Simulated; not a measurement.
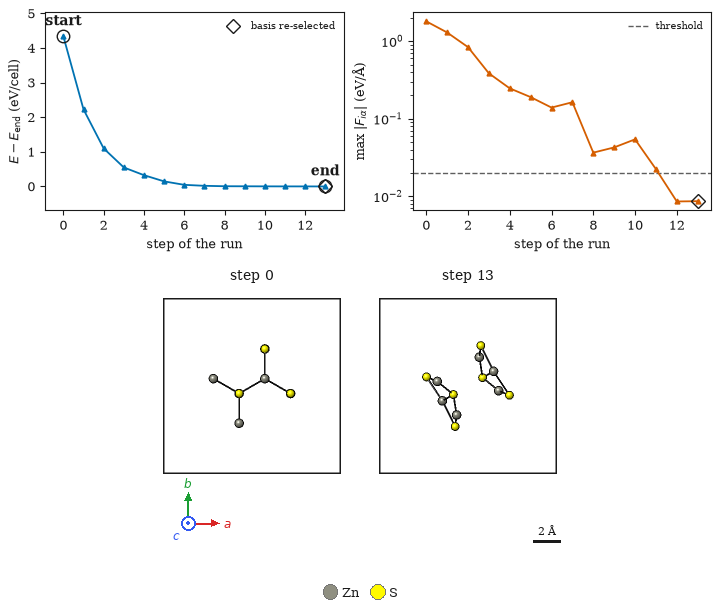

First and last geometry of a relaxation of a wire of composition ZnS, with the history of the run. A ball-and-stick model of the cell of the calculation, with the vacuum cut short, seen along the c axis.

Case: wire along [0 0 1], 12 atoms a period.

Theory: DFT PBE, scalar-relativistic, plane waves, PAW.

The input:
```yaml
crystal:
  lattice:
    - [14.8, 0.0, 0.0]
    - [0.0, 14.9, 0.0]
    - [0.0, 0.0, 6.305333401]
  atoms:
    - { symbol: Zn, position: [0.4350423487, 0.3137419133, 0.0052197925], spin: 0.3 }
    - { symbol: Zn, position: [0.3051270461, 0.5372516173, 0.0052197925], spin: 0.3 }
    - { symbol: Zn, position: [0.5649576513, 0.5372516173, 0.0052197925], spin: 0.3 }
    - { symbol: Zn, position: [0.4350423487, 0.4627483827, 0.5052197925], spin: 0.3 }
    - { symbol: Zn, position: [0.6948729539, 0.4627483827, 0.5052197925], spin: 0.3 }
    - { symbol: Zn, position: [0.5649576513, 0.6862580867, 0.5052197925], spin: 0.3 }
    - { symbol: S, position: [0.4350423487, 0.3137419133, 0.3797802075], spin: 0.3 }
    - { symbol: S, position: [0.3051270461, 0.5372516173, 0.3797802075], spin: 0.3 }
    - { symbol: S, position: [0.5649576513, 0.5372516173, 0.3797802075], spin: 0.3 }
    - { symbol: S, position: [0.4350423487, 0.4627483827, 0.8797802075], spin: 0.3 }
    - { symbol: S, position: [0.6948729539, 0.4627483827, 0.8797802075], spin: 0.3 }
    - { symbol: S, position: [0.5649576513, 0.6862580867, 0.8797802075], spin: 0.3 }
basis:
  ecutwfc: 420
kpoints:
  mp_grid: { grid: [1, 1, 5] }
hamiltonian:
  xc: pbe
scf:
  occupations: { method: gaussian, width: 0.05 }
output:
  forces: true
  stress: true
  eigenvalues: true
  populations: true
  write_density: true
  write_potential: true
  elf: true
  volumetric_format: npy
magnetization:
  spin_polarized: true
relax:
  adjacent_minimum: "off"
  f_tol: 0.02
  max_steps: 45
  cell: { fix: [a, b, alpha, beta, gamma], stress_tol: 0.03 }
```

Command:
```bash
dft run input.yaml --threads 4 --pin off --max-ram 11264MiB --backend cpu --events-out ev --progress --plain --runs-dir out
```

What do the curves and the structures tell?

Answer. It converged. The energy falls by 4.339 eV per cell of the calculation in 12 accepted moves (13 points after the start). The largest force component goes from 1.8 to 0.0087 eV/Å. The SCF was repeated once at an unchanged geometry on a basis and grid sized afresh for the cell, which shifted the energy by 1.2 meV per cell of the calculation at most. The largest moves relative to the centre of the atoms, 1.12 Å, are those of Zn3 and Zn4. Largest moves by element: Zn 1.12 Å, S 0.42 Å. Along the periodic axis the drawn cell goes c 6.305 → 6.395 Å (+1.4 %). Some distances before and after: Zn3–S10 2.357 → 3.600 Å, Zn1–S7 2.362 → 2.129 Å, Zn1–S10 2.357 → 2.203 Å, Zn3–S11 2.357 → 2.245 Å. Near contacts open, among them: Zn3–S10 (2.36 → 3.60 Å), Zn4–S9 (2.36 → 3.60 Å). Among the angles between lasting bonds that change: S7–Zn1–S10 109.6° → 157.8°, S11–Zn3–S12 109.3° → 145.1°, Zn5–S9–Zn6 109.3° → 82.0°. The program noted that the starting moments weren't kept.

The PBE cell relaxation behind this (12 atoms in its input) took 2.3 min (wall time) on 4 threads of AMD EPYC 9R45 (Zen 5), with a peak memory of 2.4 GiB. The host was shared, and the program was a development build.
